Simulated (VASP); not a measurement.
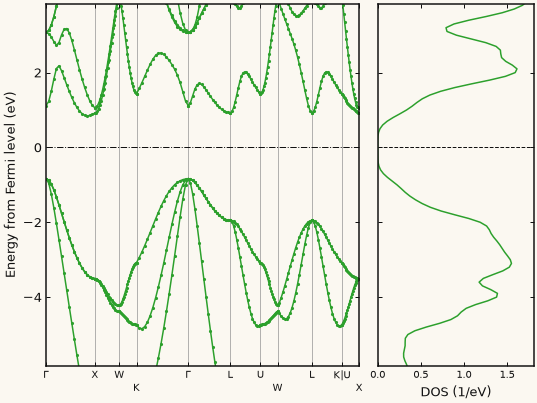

Band structure and density of states. Energies are counted from the Fermi level. The DOS curve is built from the levels of the k mesh with Gaussians 0.55 eV wide, which also blur the band edges; ripples of that width can come from the mesh.

What lattice type does the k path imply?

A face-centred cubic lattice: the path Γ–X–W–K–Γ–L–U–W–L–K|U–X runs through the special points of its Brillouin zone.

Structure: zincblende GaP, space group F-43m, 2 atoms in the primitive cell; cubic a = 5.451 Å.

Computed with VASP: RPBE, VASP PAW PBE potentials, release 64 (Ga_d, P), no spin polarisation, no spin-orbit coupling, 8×8×8 k mesh, 520 eV cutoff.

What does the band structure say about the gap?

A semiconductor. The gap along this path is 1.68 eV and indirect, from the valence-band top at Γ to the conduction-band bottom between Γ and X; the smallest direct gap is 1.96 eV, at Γ. At X the lowest conduction band lies only 0.07 eV higher.

What are the direct gaps at U, Γ and K?

The direct gaps are 4.51 eV at U, 1.96 eV at Γ and 4.51 eV at K.

The PAW data sets were made with another functional. Measured GaP has its conduction bottom near X; the order of its valleys hangs on the functional and the volume. LDA, GGA and most meta-GGA functionals understate gaps.

The RPBE band structure behind this (2 atoms in its input) took 2.7 min of wall time on one MPI rank of AMD EPYC 7571. The command was `mpirun -np 1 vasp_std > vasp.out`. The host was shared, so the time is rough.
